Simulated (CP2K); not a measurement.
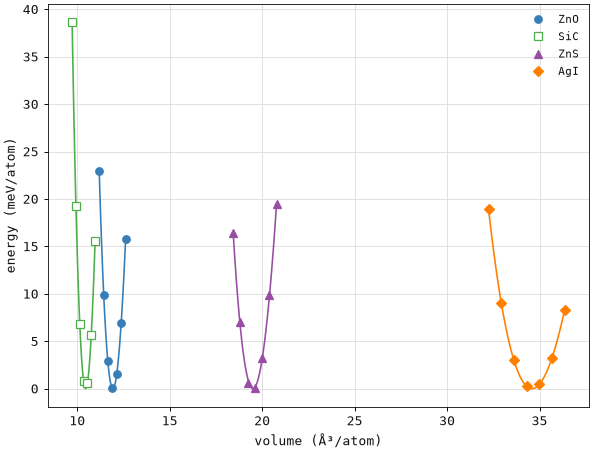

The figure shows the energy against volume, with one curve for each compound, for AgI, SiC, ZnO and ZnS (all in space group P6_3mc (No. 186)).

Computed with CP2K 2026.2: DFT in Gaussian orbitals with a plane-wave density, no spin polarisation; energies at scaled volumes of the given cell, shape and fractions fixed, counted from the fit's minimum, third-order Birch-Murnaghan fit. Level: PBEsol.

| setting | value |
| --- | --- |
| occupations | Fermi–Dirac |
| smearing width | 0.05 eV |
| potentials | GTH PBE with UZH TZVP basis |

Settings that differ: ZnO: density cutoff 8160 eV, k mesh 9×9×5; SiC: density cutoff 6120 eV, k mesh 10×10×5; ZnS: density cutoff 6120 eV, k mesh 8×8×5; AgI: density cutoff 6120 eV, k mesh 7×7×4.

Order the curves by fitted equilibrium volume, smallest first.

Answer. SiC 10.451, ZnO 11.925, ZnS 19.500, AgI 34.590 Å³/atom.

Order the curves by fitted bulk modulus, smallest first.

Answer. AgI 32.8, ZnS 82.4, ZnO 141.6, SiC 215.9 GPa.

Keep in mind: the atomic fractions, and in a volume scan the shape, are frozen while scaling, which makes layered, chain and framework solids too stiff.

Timing: 4 timed runs behind this (PBEsol equation of state; inputs of 4 atoms) took 2.4 to 9.2 min of wall time each, on 4 threads of various Arm Neoverse and Intel Xeon processors. The hosts were shared with other jobs.
